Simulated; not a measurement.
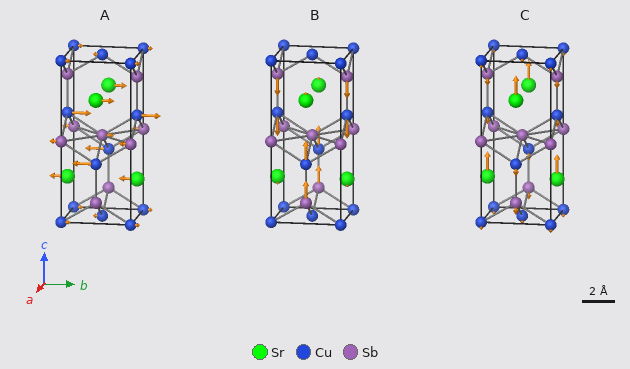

Modes of a crystal of SrCu2Sb2, space group P4/nmm (No. 129), at the zone centre (one member of each degenerate set). The orange arrows are the displacements of the atoms (eigenvector over the root of the mass), of arbitrary overall length and sign. A ball-and-stick model of the cell of the calculation, seen slightly off an axis. Only the shorter bonds are drawn.

All numbers below come from DFT LDA, scalar-relativistic, plane waves, PAW.

The frequencies depend somewhat on the k-mesh and the smearing.

Which are infrared-active and which Raman-active?

A is E_g, Raman-active by symmetry (89 cm⁻¹). B is A₁g, Raman-active by symmetry (131 cm⁻¹). C is A₂u, infrared-active by symmetry (101 cm⁻¹). The crystal has a centre of inversion, so no mode is both. In a metal the free carriers screen the infrared response.

Time and hardware: the LDA phonon run behind this took 36 min (wall time) on 2 threads of Intel Xeon at 2.5 GHz (Skylake/Cascade Lake), with a peak memory of 3.7 GiB. The host was shared, and the program was a development build.
